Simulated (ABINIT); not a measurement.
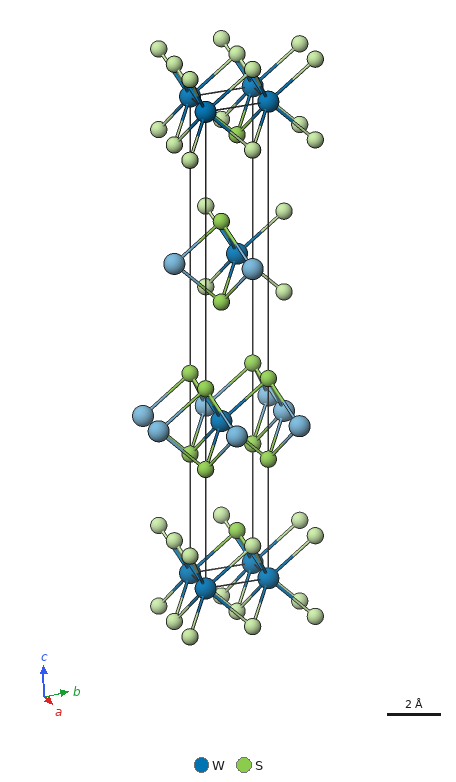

Figure 1. The input geometry (ball-and-stick view of the cell 3 times as large as that of the calculation, set on its symmetry axes, seen slightly off an axis; neighbours outside the cell are drawn fainter). Near neighbours in the crystal (not all of them lie inside the picture): W has 6 S at 2.39 to 2.42 Å; S has 3 W at 2.39 to 2.42 Å.

**WS2: G0W0 calculation (part 1 of 3)**

WS2 (R3m, 3 atoms in the cell), computed with Kohn-Sham DFT of a periodic cell, PBEsol, PseudoDojo NC SR PBEsol v0.4.1 standard, G0W0, no spin polarisation (ABINIT 10.8.3).

The structure derives from an entry of the Crystallography Open Database.

## What the program printed
```
.Version 10.8.3 of ABINIT
 DATASET    1 : space group R3 m (#160); Bravais hR (rhombohedral)
================================================================================
 Values of the parameters that define the memory need for DATASET  1.
     intxc =       0    ionmov =       0      iscf =       7    lmnmax =       8
     lnmax =       8     mgfft =      64  mpssoang =       4    mqgrid =    3001
     natom =       3  nloc_mem =       1    nspden =       1   nspinor =       1
    nsppol =       1      nsym =       6    n1xccc =    2501    ntypat =       2
    occopt =       1   xclevel =       2
       mpw =        2988          nfft =      262144          nkpt =          19
================================================================================
================================================================================

 DATASET    2 : space group R3 m (#160); Bravais hR (rhombohedral)
================================================================================
 Values of the parameters that define the memory need for DATASET  2.
     intxc =       0    ionmov =       0      iscf =      -2    lmnmax =       8
     lnmax =       8     mgfft =      64  mpssoang =       4    mqgrid =    3001
     natom =       3  nloc_mem =       1    nspden =       1   nspinor =       1
    nsppol =       1      nsym =       6    n1xccc =    2501    ntypat =       2
    occopt =       1   xclevel =       2
       mpw =        2988          nfft =      262144          nkpt =          19
================================================================================
================================================================================

 DATASET    3 : space group R3 m (#160); Bravais hR (rhombohedral)
================================================================================
 Values of the parameters that define the memory need for DATASET  3.
     intxc =       0    ionmov =       0      iscf =       7    lmnmax =       8
     lnmax =       8     mgfft =      48  mpssoang =       4    mqgrid =    3001
     natom =       3  nloc_mem =       1    nspden =       1   nspinor =       1
    nsppol =       1      nsym =       6    n1xccc =    2501    ntypat =       2
    occopt =       1   xclevel =       2
       mpw =        1435          nfft =      110592          nkpt =          19
================================================================================
================================================================================

 DATASET    4 : space group R3 m (#160); Bravais hR (rhombohedral)
================================================================================
 Values of the parameters that define the memory need for DATASET  4.
     intxc =       0    ionmov =       0      iscf =       7    lmnmax =       8
     lnmax =       8     mgfft =      64  mpssoang =       4    mqgrid =    3001
     natom =       3  nloc_mem =       1    nspden =       1   nspinor =       1
    nsppol =       1      nsym =       6    n1xccc =    2501    ntypat =       2
    occopt =       1   xclevel =       2
       mpw =        2988          nfft =      262144          nkpt =          19
================================================================================
================================================================================

--------------------------------------------------------------------------------
------------- Echo of variables that govern the present computation ------------
--------------------------------------------------------------------------------
 -outvars: echo values of preprocessed input variables --------
            acell      1.2145956366E+01  1.2145956366E+01  1.2145956366E+01 Bohr
              amu      1.83850000E+02  3.20660000E+01
           diemac      6.00000000E+00
             ecut1     3.10000000E+01 Hartree
             ecut2     3.10000000E+01 Hartree
             ecut3     1.90000000E+01 Hartree
             ecut4     3.10000000E+01 Hartree
          ecuteps1     0.00000000E+00 Hartree
          ecuteps2     0.00000000E+00 Hartree
          ecuteps3     8.00000000E+00 Hartree
          ecuteps4     8.00000000E+00 Hartree
         ecutsigx1     0.00000000E+00 Hartree
         ecutsigx2     0.00000000E+00 Hartree
         ecutsigx3     0.00000000E+00 Hartree
         ecutsigx4     3.10000000E+01 Hartree
          ecutwfn1     0.00000000E+00 Hartree
          ecutwfn2     0.00000000E+00 Hartree
          ecutwfn3     1.90000000E+01 Hartree
          ecutwfn4     3.10000000E+01 Hartree
           getden1          0
           getden2          1
           getden3          0
           getden4          0
           getscr1          0
           getscr2          0
           getscr3          0
           getscr4          3
           getwfk1          0
           getwfk2          0
           getwfk3          2
           getwfk4          2
             iscf1          7
             iscf2         -2
             iscf3          7
             iscf4          7
              ixc     -116133
           jdtset        1    2    3    4
         kptrlatt        5    0    0      0    5    0      0    0    5
          kptrlen      2.98387755E+01
            natom           3
            nband1         13
            nband2        136
            nband3        124
            nband4        124
           nbdbuf1          0
           nbdbuf2         12
           nbdbuf3          0
           nbdbuf4          0
           ndtset           4
            ngfft1         64      64      64
            ngfft2         64      64      64
            ngfft3         48      48      48
            ngfft4         64      64      64
             nkpt          19
           npweps1          0
           npweps2          0
           npweps3        399
           npweps4        399
          npwsigx1          0
          npwsigx2          0
          npwsigx3          0
          npwsigx4       2963
            nstep1         80
            nstep2        120
            nstep3         80
            nstep4         80
             nsym           6
           ntypat           2
        optdriver1          0
        optdriver2          0
        optdriver3          3
        optdriver4          4
           prtden1          1
           prtden2          0
           prtden3          1
           prtden4          1
        prtebands           0
           prteig           0
            prtwf1          0
            prtwf2          1
            prtwf3          1
            prtwf4          1
            rprim      2.4566839060E-01  1.4183671150E-01  9.5892095040E-01
                      -2.4566839060E-01  1.4183671150E-01  9.5892095040E-01
                       0.0000000000E+00 -2.8367342290E-01  9.5892095040E-01
          spgroup         160
           tolvrs1     1.00000000E-12
           tolvrs2     0.00000000E+00
           tolvrs3     0.00000000E+00
           tolvrs4     0.00000000E+00
           tolwfr1     0.00000000E+00
           tolwfr2     1.00000000E-12
           tolwfr3     0.00000000E+00
           tolwfr4     0.00000000E+00
            typat      1  2  2
           xangst      0.0000000000E+00  0.0000000000E+00  0.0000000000E+00
                      -1.5194780938E-16  3.7342966623E-10  1.0742690000E+01
                       9.2771436933E-17  4.8224490253E-10  1.3873047000E+01
            xcart      0.0000000000E+00  0.0000000000E+00  0.0000000000E+00
                      -2.8713974516E-16  7.0567979647E-10  2.0300741955E+01
                       1.7531260811E-16  9.1131079140E-10  2.6216259361E+01
             xred      0.0000000000E+00  0.0000000000E+00  0.0000000000E+00
                       5.8100000000E-01  5.8100000000E-01  5.8100000000E-01
                       7.5030000000E-01  7.5030000000E-01  7.5030000000E-01
            znucl       74.00000   16.00000

================================================================================

 chkinp: Checking input parameters for consistency, jdtset=   1.

 chkinp: Checking input parameters for consistency, jdtset=   2.

 chkinp: Checking input parameters for consistency, jdtset=   3.

 chkinp: Checking input parameters for consistency, jdtset=   4.

================================================================================
== DATASET  1 ==================================================================

--- !DatasetInfo
iteration_state: {dtset: 1, }
dimensions: {natom: 3, nkpt: 19, mband: 13, nsppol: 1, nspinor: 1, nspden: 1, mpw: 2988, }
cutoff_energies: {ecut:  31.0, pawecutdg:  -1.0, }
electrons: {nelect:   2.60000000E+01, charge:   0.00000000E+00, occopt:   1.00000000E+00, tsmear:   1.00000000E-02, }
meta: {optdriver: 0, ionmov: 0, optcell: 0, iscf: 7, paral_kgb: 0, }
...

 Real(R)+Recip(G) space primitive vectors, cartesian coordinates (Bohr,Bohr^-1):
 R(1)=  2.9838776  1.7227425 11.6470120  G(1)=  0.1675672  0.0967450  0.0286196
 R(2)= -2.9838776  1.7227425 11.6470120  G(2)= -0.1675672  0.0967450  0.0286196
 R(3)=  0.0000000 -3.4454850 11.6470120  G(3)=  0.0000000 -0.1934899  0.0286196
 Unit cell volume ucvol=  3.5922549E+02 bohr^3
 Angles (23,13,12)=  2.84426739E+01  2.84426739E+01  2.84426739E+01 degrees

 getcut: wavevector=  0.0000  0.0000  0.0000  ngfft=  64  64  64
         ecut(hartree)=     31.000   => boxcut(ratio)=   2.10245

--- Pseudopotential description ------------------------------------------------
- pspini: atom type   1  psp file is ./W.upf
  74.00000  14.00000  180301                  znucl, zion, pspdat
12 -116133 3 -1 1396                          pspcod,pspxc,lmax,lloc,mmax
     nproj     2     2     2     2

- pspini: atom type   2  psp file is ./S.upf
  16.00000   6.00000  180301                  znucl, zion, pspdat
12 -116133 2 -1 1146                          pspcod,pspxc,lmax,lloc,mmax
     nproj     2     2     2     0

   7.52712581E+02                                ecore*ucvol(ha*bohr**3)
--------------------------------------------------------------------------------

================================================================================

--- !BeginCycle
iteration_state: {dtset: 1, }
solver: {iscf: 7, nstep: 80, nline: 4, wfoptalg: 0, }
tolerances: {tolvrs: 1.00E-12, }
...

     iter   Etot(hartree)      deltaE(h)  residm     vres2
 ETOT  1  -97.824352034767    -9.782E+01 9.629E-02 6.458E+02
 ETOT  2  -97.752360248183     7.199E-02 8.729E-03 8.672E+03
 ETOT  3  -97.953881099637    -2.015E-01 2.095E-03 3.358E+02
 ETOT  4  -97.963585487967    -9.704E-03 1.615E-04 4.407E+01
 ETOT  5  -97.964418457149    -8.330E-04 1.840E-05 9.870E-01
 ETOT  6  -97.964437106791    -1.865E-05 2.138E-06 2.990E-01
 ETOT  7  -97.964443704538    -6.598E-06 2.519E-07 5.273E-03
 ETOT  8  -97.964443876208    -1.717E-07 3.679E-08 4.158E-04
 ETOT  9  -97.964443889656    -1.345E-08 6.060E-09 9.083E-06
 ETOT 10  -97.964443890994    -1.338E-09 1.008E-09 9.426E-07
 ETOT 11  -97.964443891151    -1.574E-10 1.653E-10 6.886E-07
 ETOT 12  -97.964443891186    -3.500E-11 2.985E-11 3.814E-09
 ETOT 13  -97.964443891187    -1.165E-12 4.950E-12 4.856E-09
 ETOT 14  -97.964443891188    -5.969E-13 8.288E-13 1.054E-10
 ETOT 15  -97.964443891185     2.245E-12 1.476E-13 1.674E-11
 ETOT 16  -97.964443891191    -5.315E-12 2.371E-14 7.492E-12
 ETOT 17  -97.964443891186     4.789E-12 4.291E-15 3.731E-13

 At SCF step   17       vres2   =  3.73E-13 < tolvrs=  1.00E-12 =>converged.

 Cartesian components of stress tensor (hartree/bohr^3)
  sigma(1 1)=  3.37668767E-05  sigma(3 2)= -2.03936658E-13
  sigma(2 2)=  3.37668748E-05  sigma(3 1)=  0.00000000E+00
  sigma(3 3)=  2.11693064E-07  sigma(2 1)=  0.00000000E+00

--- !ResultsGS
iteration_state: {dtset: 1, }
comment   : Summary of ground state results
lattice_vectors:
- [  2.9838776,   1.7227425,  11.6470120, ]
- [ -2.9838776,   1.7227425,  11.6470120, ]
- [  0.0000000,  -3.4454850,  11.6470120, ]
lattice_lengths: [  12.14596,   12.14596,   12.14596, ]
lattice_angles: [ 28.443,  28.443,  28.443, ] # degrees, (23, 13, 12)
lattice_volume:   3.5922549E+02
convergence: {deltae:  4.789E-12, res2:  3.731E-13, residm:  4.291E-15, diffor: null, }
etotal    :  -9.79644439E+01
entropy   :   0.00000000E+00
fermie    :   3.45793630E-01
cartesian_stress_tensor: # hartree/bohr^3
- [  3.37668767E-05,   0.00000000E+00,   0.00000000E+00, ]
- [  0.00000000E+00,   3.37668748E-05,  -2.03936658E-13, ]
- [  0.00000000E+00,  -2.03936658E-13,   2.11693064E-07, ]
pressure_GPa:  -6.6438E-01
xred      :
- [  0.0000E+00,   0.0000E+00,   0.0000E+00,  W]
- [  5.8100E-01,   5.8100E-01,   5.8100E-01,  S]
- [  7.5030E-01,   7.5030E-01,   7.5030E-01,  S]
cartesian_forces: # hartree/bohr
- [  1.42201592E-18,  -2.76107126E-18,  -1.15951313E-02, ]
- [ -1.77310100E-18,   1.69153313E-18,   7.05677416E-03, ]
- [  3.51085082E-19,   1.06953814E-18,   4.53835710E-03, ]
force_length_stats: {min:   4.53835710E-03, max:   1.15951313E-02, mean:   7.73008751E-03, }
...

 Integrated electronic density in atomic spheres:
```

Timing: a run of the ABINIT calculation behind this (3 atoms in its input) took 14 min of wall time on 4 MPI ranks of Arm Neoverse V1. Command: `mpirun --bind-to none -np 4 abinit run.abi > log 2>&1`. The host was shared with other jobs.
